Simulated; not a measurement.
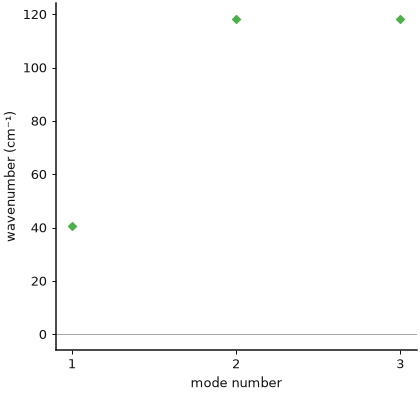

The picture above shows the zone-centre optical phonon frequencies (the three acoustic modes are left out).

Computed with an electronic-structure code: harmonic phonon frequencies at the zone centre with atoms at rest in the given cell, without the long-range term of polar modes, the three translations left out, imaginary frequencies are negative; plane waves with PAW datasets, Γ-centred k mesh. Level: PBE, no spin polarisation.

**For which of these solids was it computed?**
A. Bi, R-3m (No. 166), 36.9 Å³/atom
B. Se, P3_121 (No. 152), 29.8 Å³/atom
C. Sn, I4_1/amd (No. 141), 28.5 Å³/atom

C, Sn: modes from 40.5 to 118.3 cm⁻¹. The others give: Se, modes from 85.9 to 230.7 cm⁻¹; Bi, modes from 71.6 to 96.8 cm⁻¹.

For Bi, limits of the calculation: metal sensitive to the k mesh.

For Se, limits of the calculation: response not fully shown to be converged on the k mesh; weakly bound, no dispersion correction.

For Sn, limits of the calculation: metal sensitive to the k mesh.

Timing: 3 timed runs behind this (PBE phonon) took 3.7 to 12 min of wall time each, on one thread of Intel Xeon at 2.5 GHz (Skylake/Cascade Lake). The hosts were shared, and the program was a development build.
